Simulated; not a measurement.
System: H on a slab of content ZrRu.

Structure:
```yaml
crystal:
  lattice:
    - [3.27010, 0.00000, 0.00000]
    - [0.00000, 3.27010, 0.00000]
    - [0.00000, 0.00000, 25.17540]
  atoms:
    - { symbol: Zr, position: [0.50000, 0.50000, 0.33763] }
    - { symbol: Ru, position: [0.00000, 0.00000, 0.40258] }
    - { symbol: Zr, position: [0.50000, 0.50000, 0.46753] }
    - { symbol: Ru, position: [0.00000, 0.00000, 0.52924] }
    - { symbol: Zr, position: [0.50000, 0.50000, 0.59830] }
    - { symbol: Ru, position: [0.00000, 0.00000, 0.65010] }
```

One of the inputs:
```
crystal:
  lattice:
    - [3.2701425817, 0.0, 0.0]
    - [0.0, 3.2701425817, 0.0]
    - [0.0, 0.0, 27.1753564544]
  atoms:
    - { symbol: Zr, position: [0.5, 0.5, 0.3127833857] }
    - { symbol: Ru, position: [0.0, 0.0, 0.3729508133] }
    - { symbol: Zr, position: [0.5, 0.5, 0.4331182408] }
    - { symbol: Ru, position: [0.0, 0.0, 0.4902865684] }
    - { symbol: Zr, position: [0.5, 0.5, 0.5542674816] }
    - { symbol: Ru, position: [0.0, 0.0, 0.6022505526] }
    - { symbol: H, position: [0.0, 0.5, 0.6272732235] }
basis:
  ecutwfc: 420
kpoints:
  mp_grid: { grid: [9, 9, 1] }
hamiltonian:
  xc: pbe
scf:
  occupations: { method: gaussian, width: 0.1 }
output:
  forces: true
  eigenvalues: true
relax:
  adjacent_minimum: "off"
  f_tol: 0.03
  max_steps: 70
  constraints: [{ sites: [0, 1, 2] }]
efield:
  axis: 3
  dipole_correction: true
```

Calculation: adsorption at several starting sites on a slab cut from the named crystal, one adsorbate a surface cell, the lower planes held, the adsorption energy counts from the clean slab and the free, spin-polarised adsorbate, negative where bound, plane waves with PAW datasets, Γ-centred k mesh. Level: PBE, no spin polarisation.

crystal formula ZrRu; crystal space group number 221; Miller index h 1; Miller index k 0; Miller index l 0; top plane Ru; bottom plane Zr; planes 6; surface cell (1, 1); slab thickness as cut 8.18 Å; vacuum 17 Å; surface area 10.69 Å²; wave cutoff 420 eV; k mesh 9×9×1; occupations Gaussian; smearing width 0.1 eV; boundary dipole corrected; adsorbate H.

Sites are named by a rule of distances and placed in fractions of the cell vectors a and b; the slab's top layers relax too; key: 1 = top site at (0.00, 0.00); 2 = bridge site at (0.00, 0.50); 3 = hollow over site at (0.50, 0.50).

What does the calculation give for the adsorption energy of each starting site?

Among these starts the lowest is no. 2, at −2.758 eV; the next, no. 3, is 0.453 eV higher.

| starting site | adsorption energy (eV) | height over highest slab atom (Å) | dipole change (e Å) |
| --- | --- | --- | --- |
| no. 1 | −2.028 | 1.615 | −0.141 |
| no. 2 | −2.758 | 0.658 | −0.027 |
| no. 3 | −2.305 | 0.577 | −0.019 |

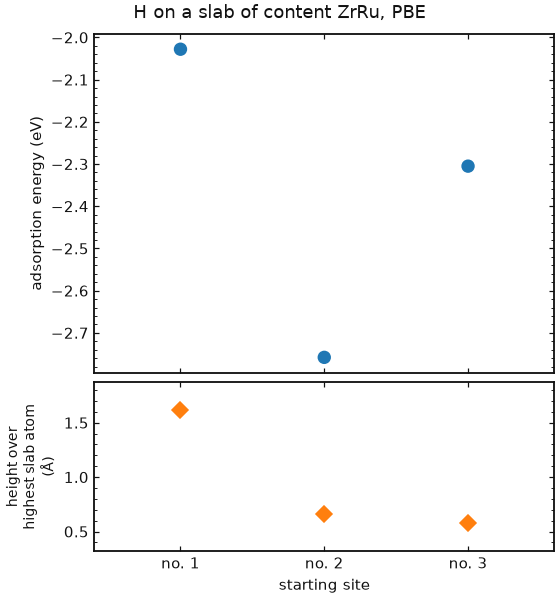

Timing: 4 timed runs behind this (PBE relaxation; inputs of 6 to 7 atoms) took 1.7 to 3 min of wall time each, on one thread (processor not recorded). The program was a development build.
